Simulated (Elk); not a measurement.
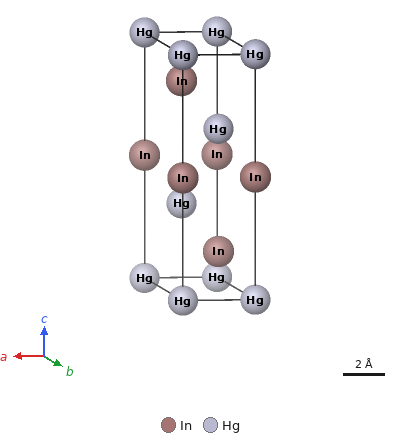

The input geometry (spheres-only view of the cell 3 times as large as that of the calculation, set on its symmetry axes, seen at an oblique angle). An atom can appear more than once, as a periodic image.

# Run report: InHg, density-of-states calculation

The run: density-of-states calculation of InHg (R-3m, 2 atoms in the cell). Method and program: DFT, LDA (Perdew-Wang), all-electron APW+lo, core hole, Dirac cores, scalar-relativistic bands, no spin polarisation (Elk 11.2.3 (patched build)).

The structure derives from an entry of the Crystallography Open Database. It belongs to a series of runs on one base structure; here: hole of 0.5 electron in 4f7/2 of atom 2 (Hg).

### The input (elk.in)
```
tasks
  0
  10

xctype
  3

rgkmax
  7.0

gmaxvr
  12.0

lmaxapw
  8

lmaxo
  6

lmaxi
  3

nrmtscf
  1.5

nempty
  10

epspot
  1e-06

epsengy
  1e-05

maxscl
  120

lradstp
  4

swidth
  0.003

sppath
  './'

avec
  3.39394811983 1.95949686067 8.23416663364
  -3.39394811983 1.95949686067 8.23416663364
  0.00000000000 -3.91899372114 8.23416663364

atoms
  2
  'In.in'
  1
  0.500000000000 0.500000000000 0.500000000000   0.000 0.000 0.000
  'Hg_h1.in'
  1
  0.000000000000 0.000000000000 0.000000000000   0.000 0.000 0.000

ngridk
  8 8 8

wplot
  150 100 1
  -0.45 0.75
```

### Species file In.in
```
 'In'                                       : spsymb
 'indium'                                   : spname
  -49.0000                                  : spzn
   209300.4102                              : spmass
  0.285714E-06    2.5900    54.7600    600    : rminsp, rmt, rmaxsp, nrmt
  16                                        : nstsp
   1   0   1   2.00000  T                   : nsp, lsp, ksp, occsp, spcore
   2   0   1   2.00000  T
   2   1   1   2.00000  T
   2   1   2   4.00000  T
   3   0   1   2.00000  T
   3   1   1   2.00000  T
   3   1   2   4.00000  T
   3   2   2   4.00000  T
   3   2   3   6.00000  T
   4   0   1   2.00000  T
   4   1   1   2.00000  F
   4   1   2   4.00000  F
   4   2   2   4.00000  F
   4   2   3   6.00000  F
   5   0   1   2.00000  F
   5   1   1   1.00000  F
   1                                        : apword
    0.1500   0  F                           : apwe0, apwdm, apwve
   0                                        : nlx
   5                                        : nlorb
   0   2                                    : lorbl, lorbord
    0.1500   0  F                           : lorbe0, lorbdm, lorbve
    0.1500   1  F
   1   2                                    : lorbl, lorbord
    0.1500   0  F                           : lorbe0, lorbdm, lorbve
    0.1500   1  F
   2   2                                    : lorbl, lorbord
    0.1500   0  F                           : lorbe0, lorbdm, lorbve
    0.1500   1  F
   1   2                                    : lorbl, lorbord
    0.1500   0  F                           : lorbe0, lorbdm, lorbve
   -2.7840   0  T
   2   2                                    : lorbl, lorbord
    0.1500   0  F                           : lorbe0, lorbdm, lorbve
   -0.6687   0  T
```

Hardware: 1 thread of Arm Neoverse V1, 24 GiB of memory available, shared host.

Launch command:
```bash
OMP_NUM_THREADS=1 elk
```

### Standard output
```
┌─────────────────────────────────┐
│ Elk code version 11.2.3 started │
└─────────────────────────────────┘

┌──────────────────┐
│ Current task : 0 │
└──────────────────┘

Info(findsymcrys): atomic basis shift (lattice) :
  0.5000000000      0.5000000000      0.5000000000
See GEOMETRY.OUT for new atomic positions

Warning(atom): maximum iterations exceeded

Warning(gndstate): core states of species 1 leak from the muffin-tin :   0.1390906962E-03

┌───────────────────┐
│ Current task : 10 │
└───────────────────┘

Warning(atom): maximum iterations exceeded

Info(writedos):
 Total density of states written to TDOS.OUT

 Partial density of states written to PDOS_Sss_Aaaaa.OUT
 for all species and atoms

 Spin-quantisation axis :    0.000000000       0.000000000       1.000000000

 Eigenvalues of a random matrix symmetrised with the site
 symmetries in the Yₗₘ basis written to ELMIREP.OUT for all
 species and atoms. Degenerate eigenvalues correspond to
 irreducible representations of each site symmetry group

 Interstitial density of states written to IDOS.OUT

 Fermi energy is at zero in plots

 DOS units are states/Hartree/unit cell

┌──────────────────┐
│ Elk code stopped │
└──────────────────┘
```

### INFO.OUT (set-up, first and last loops)
```
┌─────────────────────────┐
│ Elk code version 11.2.3 │
└─────────────────────────┘

All units are atomic (Hartree, Bohr, etc.)

┌─────────────────────────────────────────────────┐
│ Ground-state run starting from atomic densities │
└─────────────────────────────────────────────────┘

Lattice vectors :
   3.393948120       1.959496861       8.234166634
  -3.393948120       1.959496861       8.234166634
   0.000000000      -3.918993721       8.234166634

Reciprocal lattice vectors :
  0.9256454556      0.5344216530      0.2543542286
 -0.9256454556      0.5344216530      0.2543542286
  0.1797861142E-16  -1.068843306      0.2543542286

Unit cell volume      :    328.5645267
Brillouin zone volume :   0.7549512905

Muffin-tin inner radius fraction :   0.1000000000E-01

Nuclei treated as point charges

Species : 1 (In)
 parameters loaded from : In.in
 name : indium
 nuclear charge    :   -49.00000000
 electronic charge :    49.00000000
 atomic mass :    209300.4102
 muffin-tin radius :    2.590000000
 number of radial points in muffin-tin :    897
 inner part over the whole radius :   0.9856313647E-02
 number on inner part of muffin-tin    :    645
 approximate nuclear radius :   0.8768807633E-04
 number of mesh points to nuclear radius :    335
 atomic positions (lattice), magnetic fields (Cartesian) :
  1 :   0.00000000  0.00000000  0.00000000    0.00000000  0.00000000  0.00000000

Species : 2 (Hg_h1)
 parameters loaded from : Hg_h1.in
 name : mercury
 nuclear charge    :   -80.00000000
 electronic charge :    80.00000000
 atomic mass :    365653.2015
 muffin-tin radius :    2.790000000
 number of radial points in muffin-tin :   1049
 inner part over the whole radius :   0.9413985626E-02
 number on inner part of muffin-tin    :    757
 approximate nuclear radius :   0.1038385165E-03
 number of mesh points to nuclear radius :    411
 atomic positions (lattice), magnetic fields (Cartesian) :
  1 :   0.50000000  0.50000000  0.50000000    0.00000000  0.00000000  0.00000000

Total number of atoms per unit cell :    2
Total muffin-tin volume :    163.7465866
 ratio of muffin-tin to unit cell volume :   0.4983696451

Spin treatment :
 spin-unpolarised

Number of Bravais lattice symmetries :   12
Number of crystal symmetries         :   12
Crystal has inversion symmetry
Real symmetric eigensolver will be used

k-point grid :      8     8     8
k-point offset :    0.000000000       0.000000000       0.000000000
k-point set is reduced with full crystal symmetry group
Total number of k-points :       65

Muffin-tin radius times maximum |G+k| :    7.000000000
 using average radius
Maximum |G+k| for APW functions       :    2.602230483
Maximum (1/2)|G+k|²                   :    3.385801744
Maximum |G| for potential and density :    12.00000000
Constant for pseudocharge density :    8
 order of it for each species :   15  15
 order of it for pair densities of each species (exact exchange by exxq0 0: 15) :    9  10
Radial integration step length :    4

G-vector grid sizes :     35    35    35
Number of G-vectors :     9577

Maximum angular momentum used for
 APW functions            :    8
 outer part of muffin-tin :    6
 inner part of muffin-tin :    3

Total nuclear charge    :   -129.0000000
Total core charge       :    91.50000000
Total valence charge    :    37.50000000
Total excess charge     :    0.000000000
Total electronic charge :    129.0000000

Effective Wigner radius, rₛ :   0.8471899292

Number of empty states         :     20
Total number of valence states :     40
Total number of core states    :     92

Third-order local-orbitals added for an l without core states : T
Total number of local-orbitals :     34

Exchange-correlation functional :      3     0     0
 Perdew-Wang/Ceperley-Alder, Phys. Rev. B 45, 13244 (1992)
 gradient requirement :    0
 local density approximation (LDA)

Smearing type :    3
 Fermi-Dirac
Smearing width :   0.3000000000E-02
Effective electronic temperature (K) :    947.3250744

Mixing type :    3
 Broyden mixing, J. Phys. A: Math. Gen. 17, L317 (1984)

Kohn-Sham potential initialised from atomic data

┌──────────────────────────────┐
│ Self-consistent loop started │
└──────────────────────────────┘

┌─────────────────┐
│ Loop number : 1 │
└─────────────────┘

Energies :
 Fermi                       :     0.10894194371765
 sum of occupied eigenvalues :     -15679.420768707
 electron kinetic            :      28837.953820034
 core electron kinetic       :      28411.747363314
 Coulomb                     :     -53848.689328768
 Coulomb potential           :     -43829.472105136
 nuclear-nuclear             :     -2245.5325022925
 electron-nuclear            :     -59425.268542367
 Hartree                     :      7822.1117158907
 Madelung                    :     -31933.953276200
 xc potential                :     -687.90248360458
 exchange                    :     -503.91353020379
 correlation                 :     -13.064471444513
 electron entropic           :    -0.80857677306454E-03
 total energy                :     -25527.714318959

Charges :
 core                        :    91.50000000
 valence                     :    37.50000000
 interstitial                :    2.842073387
 muffin-tins (core leakage)
  species : 1 (In)
   atom 1                    :    47.34847618     (  0.1441921561E-03)
  species : 2 (Hg_h1)
   atom 1                    :    78.80945043     (  0.6158028359E-04)
 total in muffin-tins        :    126.1579266
 total calculated charge     :    128.9993625
 total charge                :    129.0000000
 error                       :   0.6375255024E-03

┌─────────────────┐
│ Loop number : 2 │
└─────────────────┘

Energies :
 Fermi                       :     0.10990796003106
 sum of occupied eigenvalues :     -15679.402124915
 electron kinetic            :      28837.877039956
 core electron kinetic       :      28411.674294238
 Coulomb                     :     -53848.808385618
 Coulomb potential           :     -43829.397668388
 nuclear-nuclear             :     -2245.5325022925
 electron-nuclear            :     -59425.579613291
 Hartree                     :      7822.3037299652
 Madelung                    :     -31934.109551424
 xc potential                :     -687.88149648334
 exchange                    :     -503.91877911877
 correlation                 :     -13.064594105718
 electron entropic           :    -0.80851112818843E-03
 total energy                :     -25527.915527398

Charges :
 core                        :    91.50000000
 valence                     :    37.50000000
 interstitial                :    2.840782746
 muffin-tins (core leakage)
  species : 1 (In)
   atom 1                    :    47.34834650     (  0.1441098057E-03)
  species : 2 (Hg_h1)
   atom 1                    :    78.81087075     (  0.6151078959E-04)
 total in muffin-tins        :    126.1592173
 total calculated charge     :    128.9993628
 total charge                :    129.0000000
 error                       :   0.6371790964E-03

RMS change in Kohn-Sham potential (target) :   0.5583878343E-01 (  0.1000000000E-05)
Absolute change in total energy (target)   :   0.2012084382     (  0.1000000000E-04)

[... loops left out ...]

┌──────────────────┐
│ Loop number : 18 │
└──────────────────┘

Energies :
 Fermi                       :     0.22245394072557
 sum of occupied eigenvalues :     -15669.327327079
 electron kinetic            :      28843.311950187
 core electron kinetic       :      28413.559105252
 Coulomb                     :     -53853.493102249
 Coulomb potential           :     -43826.222311110
 nuclear-nuclear             :     -2245.5325022925
 electron-nuclear            :     -59438.072515581
 Hartree                     :      7830.1119156245
 Madelung                    :     -31940.381946694
 xc potential                :     -686.41696615606
 exchange                    :     -504.13424782559
 correlation                 :     -13.069934434071
 electron entropic           :    -0.80639699086719E-03
 total energy                :     -25527.386140718

Charges :
 core                        :    91.50000000
 valence                     :    37.50000000
 interstitial                :    2.783576394
 muffin-tins (core leakage)
  species : 1 (In)
   atom 1                    :    47.35189813     (  0.1390906949E-03)
  species : 2 (Hg_h1)
   atom 1                    :    78.86452547     (  0.5834254668E-04)
 total in muffin-tins        :    126.2164236
 total calculated charge     :    128.9993851
 total charge                :    129.0000000
 error                       :   0.6148964456E-03

RMS change in Kohn-Sham potential (target) :   0.8787366467E-08 (  0.1000000000E-05)
Absolute change in total energy (target)   :   0.3610690328E-05 (  0.1000000000E-04)

Convergence targets achieved

┌──────────────────┐
│ Loop number : 19 │
└──────────────────┘

Energies :
 Fermi                       :     0.22245394038254
 sum of occupied eigenvalues :     -15669.327327136
 electron kinetic            :      28843.311950181
 core electron kinetic       :      28413.559105255
 Coulomb                     :     -53853.493102252
 Coulomb potential           :     -43826.222311143
 nuclear-nuclear             :     -2245.5325022925
 electron-nuclear            :     -59438.072515581
 Hartree                     :      7830.1119156220
 Madelung                    :     -31940.381946680
 xc potential                :     -686.41696617358
 exchange                    :     -504.13424782552
 correlation                 :     -13.069934434071
 electron entropic           :    -0.80639699112148E-03
 total energy                :     -25527.386140727

Charges :
 core                        :    91.50000000
 valence                     :    37.50000000
 interstitial                :    2.783576395
 muffin-tins (core leakage)
  species : 1 (In)
   atom 1                    :    47.35189813     (  0.1390906962E-03)
  species : 2 (Hg_h1)
   atom 1                    :    78.86452547     (  0.5834254830E-04)
 total in muffin-tins        :    126.2164236
 total calculated charge     :    128.9993851
 total charge                :    129.0000000
 error                       :   0.6148964387E-03

┌──────────────────────────────┐
│ Self-consistent loop stopped │
└──────────────────────────────┘

Warning : core states of species 1 leak from the muffin-tin :   0.1390906962E-03

Wrote STATE.OUT
```

### File EVALCORE.OUT
```
Species :    1 (In), atom :    1
 n =  1, l =  0, k =  1 :   -1017.730953
 n =  2, l =  0, k =  1 :   -152.0598963
 n =  2, l =  1, k =  1 :   -141.8611294
 n =  2, l =  1, k =  2 :   -134.1224254
 n =  3, l =  0, k =  1 :   -28.53151306
 n =  3, l =  1, k =  1 :   -24.40979400
 n =  3, l =  1, k =  2 :   -23.01201978
 n =  3, l =  2, k =  2 :   -15.69349823
 n =  3, l =  2, k =  3 :   -15.40676551
 n =  4, l =  0, k =  1 :   -4.008822190

Species :    2 (Hg_h1), atom :    1
 n =  1, l =  0, k =  1 :   -3049.575647
 n =  2, l =  0, k =  1 :   -540.1196415
 n =  2, l =  1, k =  1 :   -518.2927790
 n =  2, l =  1, k =  2 :   -446.7800238
 n =  3, l =  0, k =  1 :   -128.1978634
 n =  3, l =  1, k =  1 :   -118.3615964
 n =  3, l =  1, k =  2 :   -102.5248495
 n =  3, l =  2, k =  2 :   -86.21151803
 n =  3, l =  2, k =  3 :   -82.81662473
 n =  4, l =  0, k =  1 :   -28.15750928
 n =  4, l =  1, k =  1 :   -23.94327580
 n =  4, l =  1, k =  2 :   -20.09592332
 n =  4, l =  2, k =  2 :   -13.20099034
 n =  4, l =  2, k =  3 :   -12.48190766
 n =  4, l =  3, k =  3 :   -3.597050064
 n =  4, l =  3, k =  4 :   -3.440327009
 n =  5, l =  0, k =  1 :   -4.171620092
```

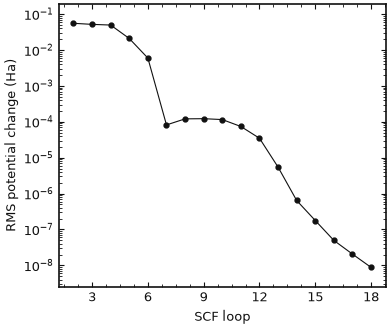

Convergence of the self-consistent field: RMS potential change against the SCF loop. The residual falls almost steadily, with no more than small rises.

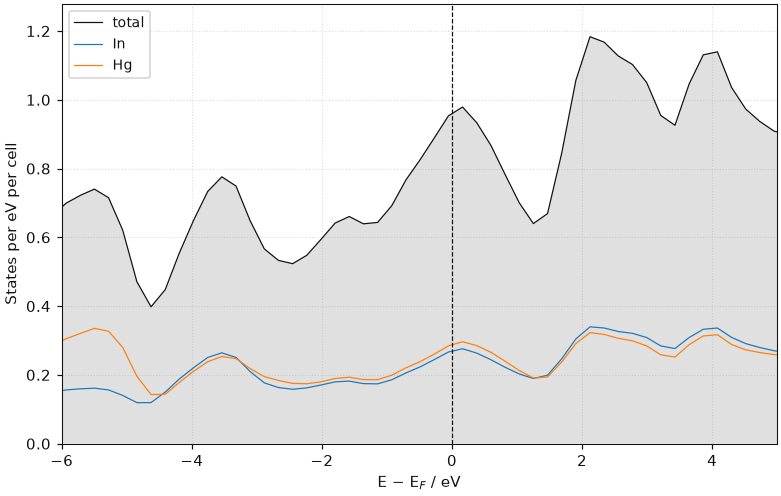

Density of states (resolved by atom and angular momentum inside the muffin-tin spheres), with energies from the Fermi level.

### Results in brief

```tsv
quantity	value
outcome	converged
space group (tolerance 0.01 Å)	R-3m (166)
total energy	−25527.386141 hartree
Fermi energy	0.222454 hartree
wall time	48 s
peak memory	0.06 GiB
```

### Remarks

The program warns: maximum iterations exceeded; core states of species 1 leak from the muffin-tin. Spin–orbit coupling is left out, which matters for Hg.
